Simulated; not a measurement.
```
CELL_PARAMETERS angstrom
3.89608 3.89608 -5.50200
-3.89608 3.89608 5.50200
3.89608 -3.89608 5.50200
ATOMIC_POSITIONS crystal
Al 0.50000 0.00000 0.00000
Al 0.00000 0.00337 0.50337
Al 0.00000 0.49663 0.99663
Ga 0.00000 0.00444 0.99556
Ga 0.00000 0.49556 0.50444
Ga 0.49112 0.49556 0.99556
Ga 0.50888 0.00444 0.50444
P 0.74354 0.37935 0.62289
P 0.75089 0.87500 0.12589
P 0.24911 0.87500 0.62412
P 0.25646 0.37935 0.13581
P 0.25646 0.37711 0.62065
P 0.24911 0.87411 0.12500
P 0.74354 0.86419 0.62065
P 0.75089 0.37588 0.12500
```

Spin-polarised.

Level of theory: DFT PBE, scalar-relativistic, plane waves, PAW.

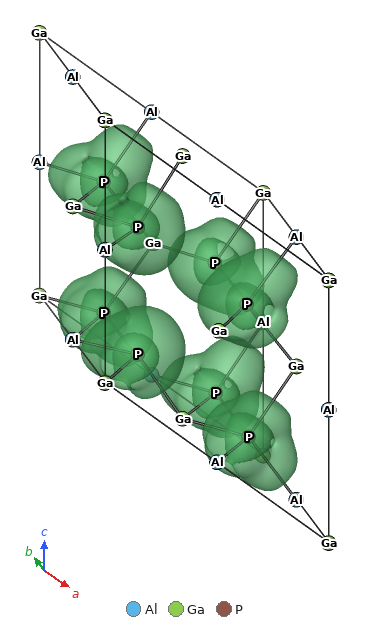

Al3Ga4P8 (cell charge −1, with a compensating background) (cell with a defect). Isosurface of the ELF at 0.7 (green), seen slightly off an axis. Only the valence region is drawn (cores and ρ < 0.01 e/Å³ removed). Sticks mark near contacts.

### Describe the localisation domains.

The ELF exceeds this value in eight regions on P in which the atom's valence shell and bonds are merged, counted in one cell of 15 atoms. Regions shared between cells count once. Profiles from the grid: Al–P (2.38 Å): the ELF peaks at about 0.95 between the atoms. Ga–P (2.39 Å): the ELF peaks at about 0.90 in the valence shell of P, 0.9 Å from its nucleus, and is about 0.75 at the midpoint.

### Does the calculation give a band gap?

It has no gap at the Fermi level in this calculation.

Timing: the PBE relaxation behind this (15 atoms in its input) needed 55 s on 4 threads of Intel Xeon at 2.6 GHz (Ice Lake), with a peak memory of 1.1 GiB. Command: `dft run input.yaml --threads 4 --pin off --max-ram 10240MiB --backend cpu --events-out ev --progress --plain --runs-dir out`. The host was shared with other jobs. The program was a development build.
